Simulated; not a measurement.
SiNi3

Input

```
crystal:
  lattice:
    - [3.5750353402, 0.0, 0.0]
    - [0.0, 3.5750353402, 0.0]
    - [0.0, 0.0, 3.5750353402]
  atoms:
    - { symbol: Si, position: [0.0, 0.0, 0.0] }
    - { symbol: Ni, position: [0.0, 0.5, 0.5] }
    - { symbol: Ni, position: [0.5, 0.0, 0.5] }
    - { symbol: Ni, position: [0.5, 0.5, 0.0] }
basis:
  ecutwfc: 420
kpoints:
  mp_grid: { grid: [12, 12, 12] }
hamiltonian:
  xc: pbe
scf:
  occupations: { method: gaussian, width: 0.1 }
output:
  forces: true
  stress: true
  eigenvalues: true
  write_density: true
  write_potential: true
  elf: true
  volumetric_format: npy
```

Run with:

```sh
dft run input.yaml --threads 1 --pin off --max-ram 2560MiB --backend cpu --events-out ev --progress --plain --runs-dir out
```

Below, planes, directions and counts refer to the conventional cell (a = 3.58 Å, b = 3.58 Å, c = 3.58 Å, α = 90.00°, β = 90.00°, γ = 90.00°).

Space group Pm-3m; changed on purpose from its base cell (volume × 1.06); computed pressure about −11 GPa in this cell; computed without spin polarisation.

Computed with an electronic-structure code, DFT PBE, scalar-relativistic, plane waves, PAW.

Core electrons are frozen (PAW), and the valence fields are smoothed inside the atomic spheres.

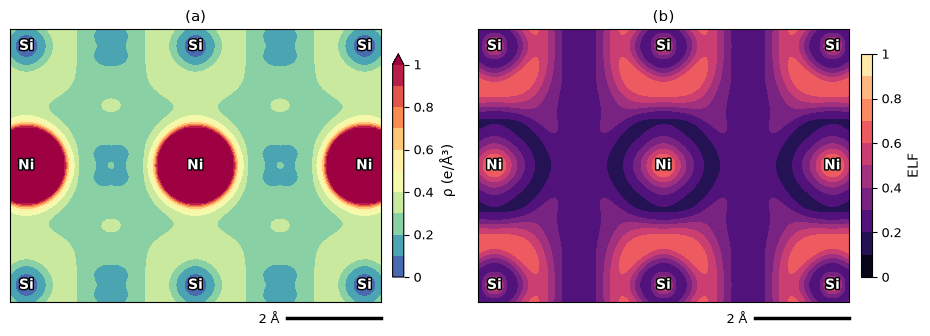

Figure 1. (a) valence charge density (pseudo); (b) ELF on the (110) plane of the conventional cell.

What does the map show?

Answer. Atoms in the plane: Si and Ni. Si–Ni (2.53 Å): the density is about 0.33 e/Å³ at the midpoint; the ELF peaks at about 0.65 in the valence shell of Si, 0.9 Å from its nucleus, and is about 0.40 at the midpoint. Between the atoms the lowest density in this plane is 0.16 e/Å³. The features right at Ni lie inside the PAW spheres, where the map follows smoothed inner orbitals and isn't to be read closely.

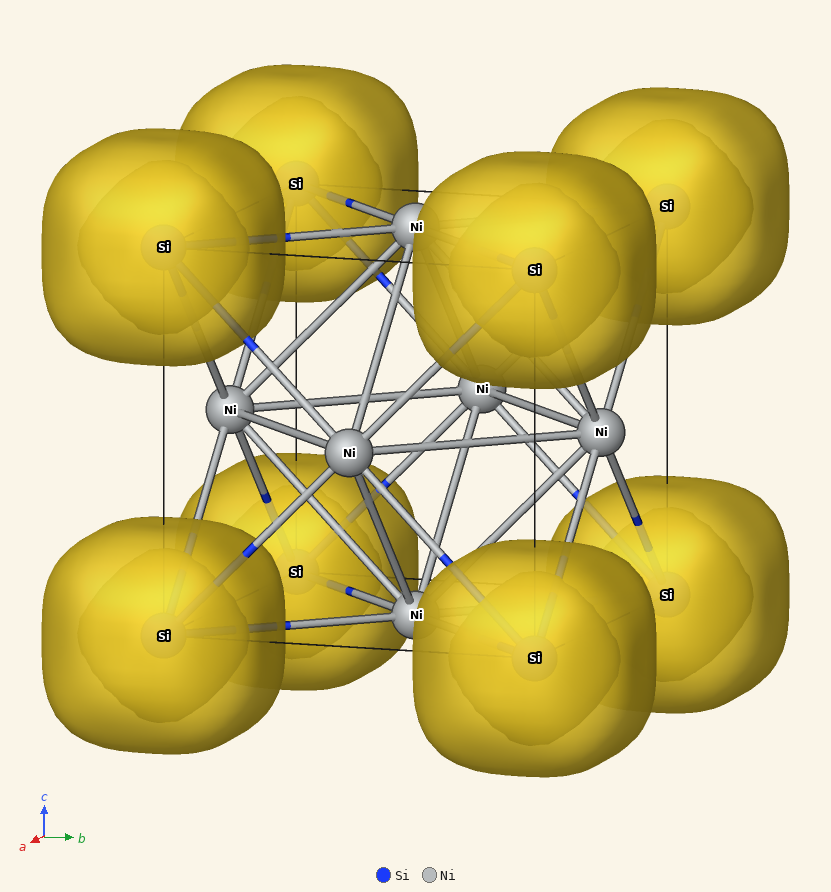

Figure 2. Isosurface of the ELF at 0.55 (yellow), seen slightly off an axis. Core shells and regions of very low density are left out. Sticks mark near contacts.

Identify the bonds, lone pairs and shells in this picture.

Answer. The ELF exceeds this value in one region wrapped around Si (its valence shell), counted in one cell of 4 atoms. Any copies at cell faces, edges or corners count once. Along the contacts the grid gives the following. Ni–Ni (2.53 Å): the ELF is about 0.25 at the midpoint; no shared electron pair shows on this line.

Does the calculation give a band gap?

Answer. It has no gap at the Fermi level in this calculation.

Run time: a run of the PBE single point behind this (4 atoms in its input) took 4 s of wall time on one thread of Intel Xeon 6975P-C (Granite Rapids), with a peak memory of 0.45 GiB. The host was shared with other jobs. The program was a development build.
